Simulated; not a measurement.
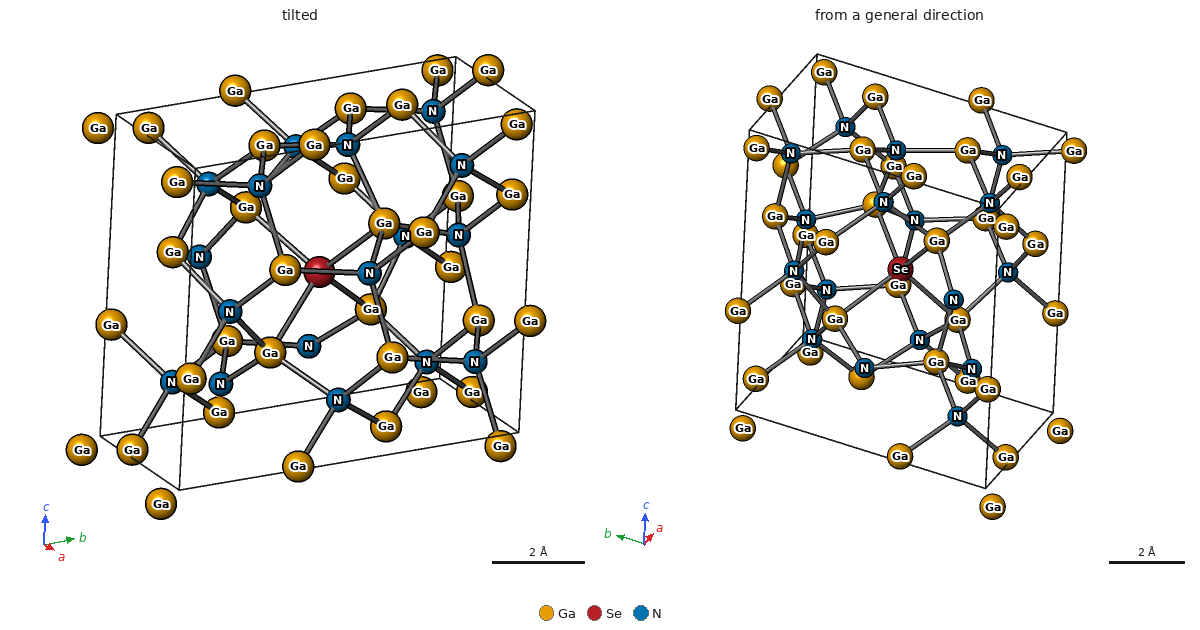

Figure: ball-and-stick view slightly off an axis and from a general direction. The lines enclose the supercell; boundary atoms appear with their images. The host is GaN, in a cell of 36 sites, and the cell carries a charge of +1.

> Identify the point defect.

Selenium on a nitrogen site (a substitutional impurity). It is bonded to four Ga in a tetrahedral arrangement at about 2.3 Å.

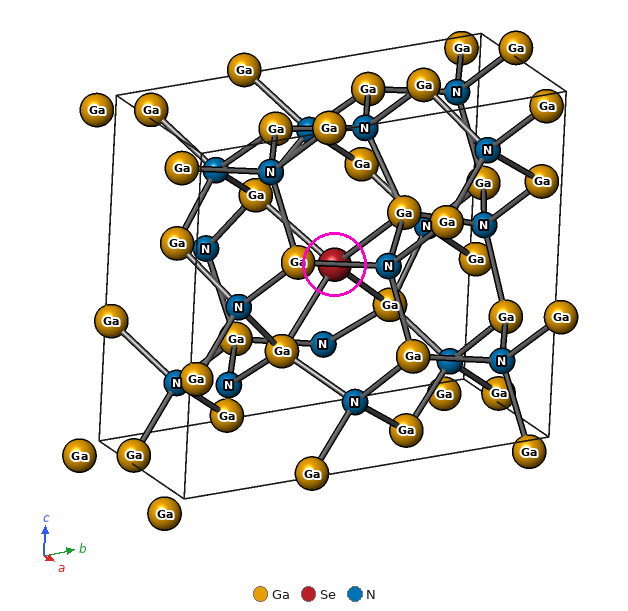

The same cell with a ring at the defect's site.

The atoms were relaxed in the host's cell with the program, DFT PBEsol, scalar-relativistic, plane waves, PAW.

Run time: the PBEsol relaxation behind this (36 atoms in its input) took 14 s on 8 threads of AMD EPYC 9B14 (Zen 4), with a peak memory of 1.3 GiB. The machine was shared with other jobs. The program was a development build.
